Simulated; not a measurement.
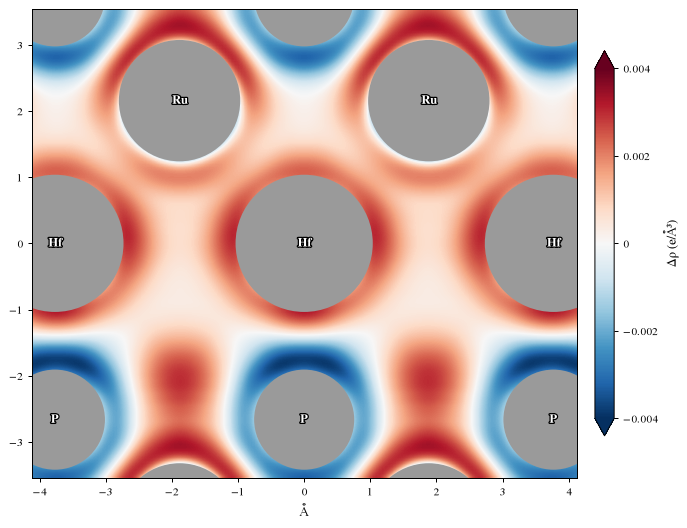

HfPRu: difference of two self-consistent densities at the same geometry, ρ(PBEsol) − ρ(PBE), on the (11̄0) plane of the conventional cell. Grey discs cover the cores, where the PAW densities can't be compared. Cores are masked to 1.0 Å (Hf), 0.8 Å (P) and 0.9 Å (Ru).

Space group P-62m. The cell comes from a database of computed structures, not from a measurement.

Both runs: unnamed code, scalar-relativistic, plane waves and PAW, same cutoff, k-points and PAW files (made with PBE).

How does the change of level move the electrons?

Against PBE, and outside the masked cores, the largest gain lies at the edge of the masked core of Ru, and the largest loss, 0.005 e/Å³, lies 0.9 Å from a phosphorus nucleus. Bader charges are Hf +1.61, P −1.30 to −0.72 and Ru −0.50 e with PBE and Hf +1.57, P −1.24 to −0.67 and Ru −0.52 e with PBEsol. At this volume the pressure is 4 GPa with PBE and −3 GPa with PBEsol.

Run times: of two timed runs behind this (inputs of 9 atoms), the shorter took 1.7 min of wall time and the longer 1.9 min, on 2 threads of Arm Neoverse N1. The hosts were shared, so the times are rough. The program was a development build.
